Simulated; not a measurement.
Read the following structure.

```xyz
12
Lattice="3.5476 0.0000 0.0000 0.0000 13.5607 0.0000 0.0000 0.0000 3.5792" Properties=species:S:1:pos:R:3 pbc="T T T"
Ti    1.7738    8.1791    2.6844
Ti    0.0000   12.1619    0.8948
Si    1.7738   12.7581    2.6844
Si    0.0000    7.5829    0.8948
Si    0.0000   10.1731    2.6844
Si    1.7738   10.1679    0.8948
Ti    0.0000    1.3988    2.6844
Ti    1.7738    5.3816    0.8948
Si    0.0000    5.9778    2.6844
Si    1.7738    0.8026    0.8948
Si    1.7738    3.3928    2.6844
Si    0.0000    3.3876    0.8948
```

Give a crystallographic description of this input.

Answer. Its composition is TiSi₂. Space group: Cmcm (No. 63). Lattice: base-centred orthorhombic. Counting shared atoms by their share gives 4 Ti, 8 Si, or 12 atoms. Counting contacts within bonding distance, the coordination numbers are Ti 10 and Si 8. Some metal-metal contacts may not be counted.

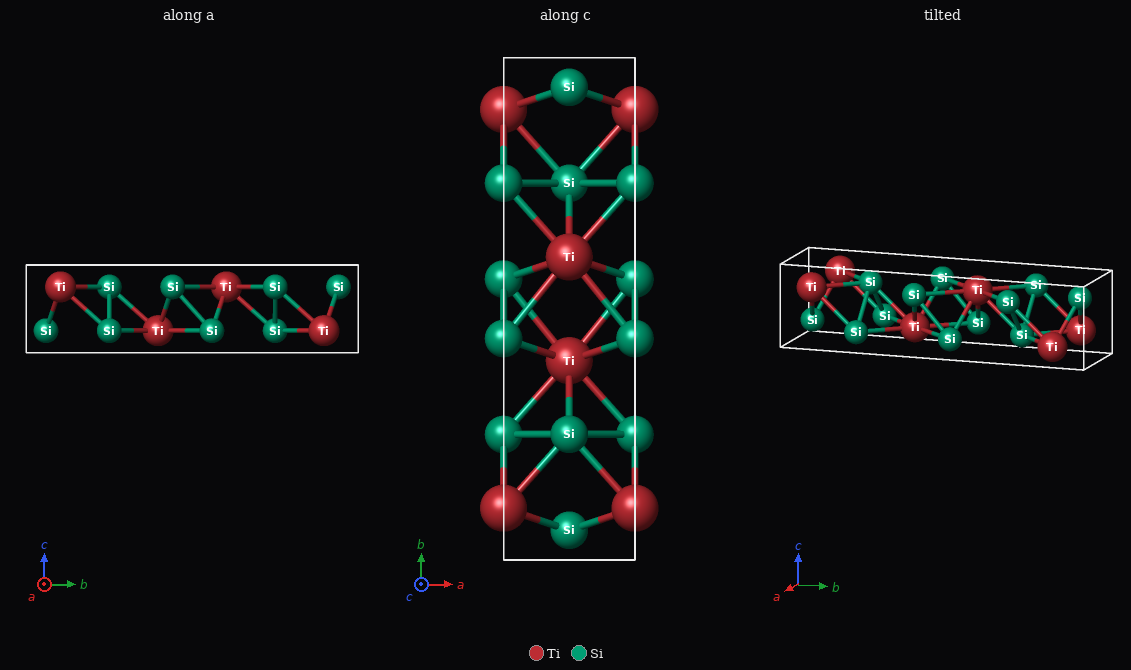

An orthographic ball-and-stick view of the structure, along the a axis, along the c axis and slightly off an axis. Atoms at the boundary of the conventional unit cell (the box) are drawn once for each face, edge or corner they touch. Colours: titanium red, silicon teal.

It derives from a structure listed in the Materials Project. The cell was then strained or its atoms displaced on purpose. The atoms were relaxed in a fixed cell with DFT PBE, scalar-relativistic, plane waves, PAW.

Timing: the PBE relaxation behind this (6 atoms in its input) took 2.2 min on 2 threads of virtual AMD Turin (Zen 5), with a peak memory of 1.2 GiB. The command was `dft run input.yaml --threads 2 --pin off --max-ram 5120MiB --backend cpu --events-out ev --progress --plain --runs-dir out`. The host was shared, and the program was a development build.
